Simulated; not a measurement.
Input file:

```
crystal:
  lattice:
    - [4.9614356393, 0.0, 0.0]
    - [0.0, 4.9614356393, 0.0]
    - [0.0, 0.0, 3.3861210695]
  atoms:
    - { symbol: Pb, position: [0.5, 0.5, 0.5] }
    - { symbol: Pb, position: [0.0, 0.0, 0.0] }
    - { symbol: O, position: [0.69257104, 0.69257104, 0.0] }
    - { symbol: O, position: [0.80742896, 0.19257104, 0.5] }
    - { symbol: O, position: [0.19257104, 0.80742896, 0.5] }
    - { symbol: O, position: [0.30742896, 0.30742896, 0.0] }
hamiltonian:
  xc: pbe
  pseudopotentials: { kind: paw }
kpoints:
  mp_grid: { grid: [6, 6, 8] }
scf:
  occupations: { method: fermi_dirac, width: 0.05 }
output:
  forces: true
  stress: true
  eigenvalues: true
  write_density: true
  write_potential: true
  elf: true
  volumetric_format: npy
```

Command:

```sh
dft run input.yaml --threads 2 --pin off --max-ram 5120MiB --backend cpu --events-out ev --progress --plain --runs-dir out
```

Below, planes, directions and counts refer to the conventional cell (a = 4.96 Å, b = 4.96 Å, c = 3.39 Å, α = 90.00°, β = 90.00°, γ = 90.00°).

Space group P4₂/mnm; a cell that goes back to a database of computed crystals (as listed there, or changed since), not necessarily the ambient phase; computed pressure about 9 GPa in this cell.

Computed with an electronic-structure code, Kohn-Sham DFT of a periodic cell, PBE, built-in PAW.

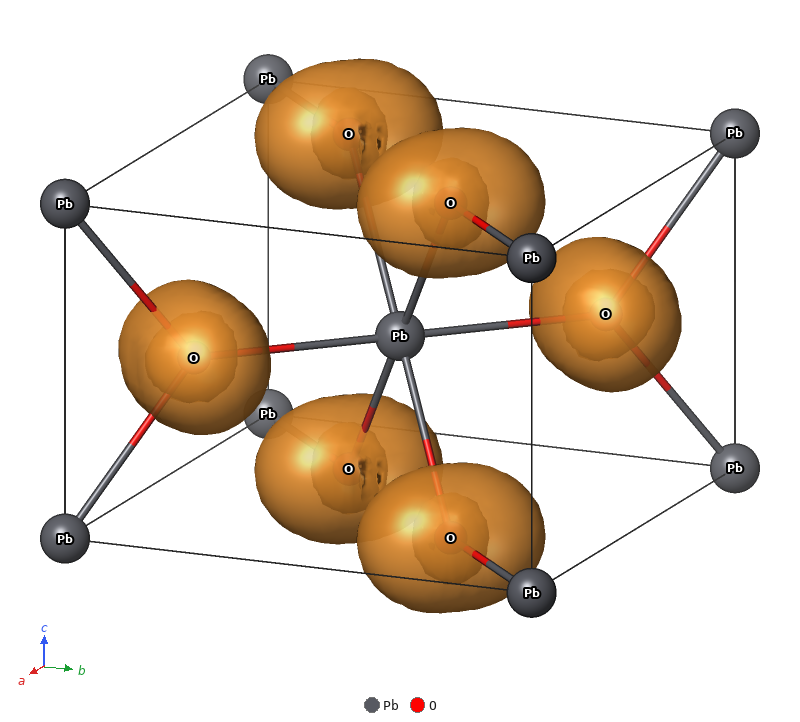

PbO2. Isosurface of the ELF at 0.75 (orange), seen slightly off an axis. Core shells and regions of very low density are left out. Sticks mark near contacts.

In a PAW calculation such maps are meaningful between the atoms, not at the nuclei.

> Where are the electrons localised?

The surface consists of four regions wrapped around O (the valence shell of each), counted in one cell of 6 atoms. Any copies at cell faces, edges or corners count once. Along the contacts the grid gives the following. Pb–O (2.16 Å): the ELF peaks at about 0.80 in the valence shell of O, 0.6 Å from its nucleus, and drops to about 0.20 between the two atoms.

Run time: the PBE single point behind this (6 atoms in its input) took 5.6 s of wall time on 2 threads of Arm Neoverse V1, with a peak memory of 0.4 GiB. The host was shared, and the program was a development build.
